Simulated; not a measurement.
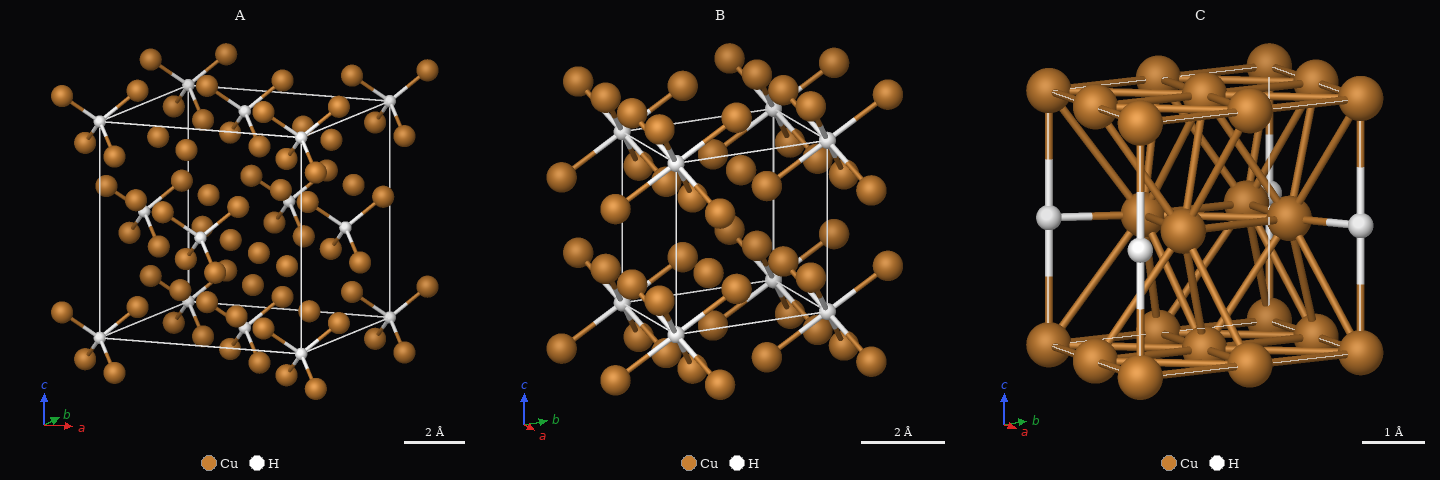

Three structures of Cu₈H, each relaxed to rest (conventional cells in solid outline, small ones repeated, each panel with its own scale). Method: DFT PBE, scalar-relativistic, plane waves, PAW, without spin polarisation.

**Name the structure in each panel.**

A: 36 atoms a cell on a face-centred cubic lattice, F-43m; B: 9 atoms a cell on a primitive hexagonal lattice, P-3m1; C: 9 atoms a cell on a primitive hexagonal lattice, P-6m2.

**Rank them by energy, lowest first.**

B, then A (+14 meV/atom) and C (+33 meV/atom), energies at zero smearing.

**Collect the results in a table.**

| panel | structure | E − E(lowest) (meV/atom) | volume (Å³/atom) | gap (eV) |
| --- | --- | --- | --- | --- |
| B | P-3m1 | 0 | 10.9 | metal |
| A | F-43m | 14 | 11.1 | metal |
| C | P-6m2 | 33 | 11.1 | metal |

Some of these may be structure types tried for this composition rather than known phases, and the most stable form need not be among them. Gaps are taken on the k-mesh, the band path or extra points of each run.

Timing: 3 timed runs behind this (PBE cell relaxation; inputs of 9 atoms) took 38 to 60 s of wall time each, on 2 threads of Arm Neoverse V2 or Intel Xeon Platinum 8488C (Sapphire Rapids). The hosts were shared with other jobs. The program was a development build.
